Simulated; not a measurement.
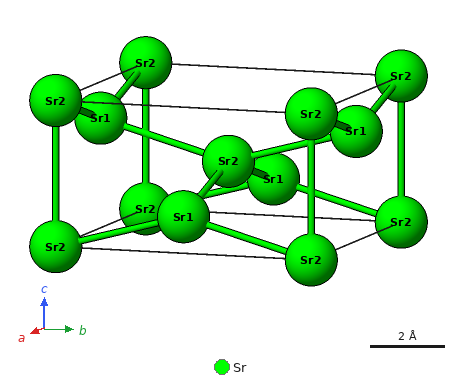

This is a symmetric starting cell of Sr. A ball-and-stick model of the conventional cell (2 times the calculation's cell), seen slightly off an axis. Lengths and directions refer to the drawn axes.

All numbers below come from an electronic-structure code, DFT PBEsol, scalar-relativistic, plane waves, PAW. Set-up: plane-wave cutoff 420 eV; k-point mesh 12 × 12 × 12; occupations gaussian; smearing width 0.1 eV; no spin polarisation.

The variant: The cell is strained by +10.8 % along c and +1.8 % across it (volume +14.7 %), the atoms keeping their fractional coordinates. No relaxation follows. The starting cell wasn't computed here and needn't be at equilibrium, so the pressure needn't be due to the change alone.

The input:
```yaml
crystal:
  lattice:
    - [-3.7720720093, 3.7720720093, 2.2385854887]
    - [3.7720720093, -3.7720720093, 2.2385854887]
    - [3.7720720093, 3.7720720093, -2.2385854887]
  atoms:
    - { symbol: Sr, position: [0.75, 0.25, 0.5] }
    - { symbol: Sr, position: [0.0, 0.0, 0.0] }
basis:
  ecutwfc: 420
kpoints:
  mp_grid: { grid: [12, 12, 12] }
hamiltonian:
  xc: pbesol
scf:
  occupations: { method: gaussian, width: 0.1 }
output:
  forces: true
  stress: true
  eigenvalues: true
```

Run as
```bash
dft run input.yaml --threads 1 --pin off --max-ram 1331MiB --backend cpu --events-out ev --progress --plain --runs-dir out
```

### What is the effect?

The pressure is −1.3 GPa (not all of it need come from the change, since the unchanged cell can be under pressure at this level too). The principal stresses (compression positive) are −2.6 GPa along c and −0.6 GPa across it. All forces vanish by symmetry. Among the bonded contacts that change: Sr–Sr 4.042 → 4.477 Å, Sr–Sr 3.842 → 3.935 Å. The space group stays I4_1/amd (No. 141).

Drawn alike, the variant:

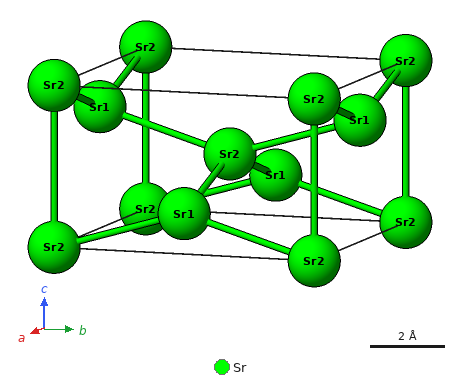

Run time: the PBEsol single point behind this (2 atoms in its input) took 26 s on one thread (processor not recorded). The program was a development build.
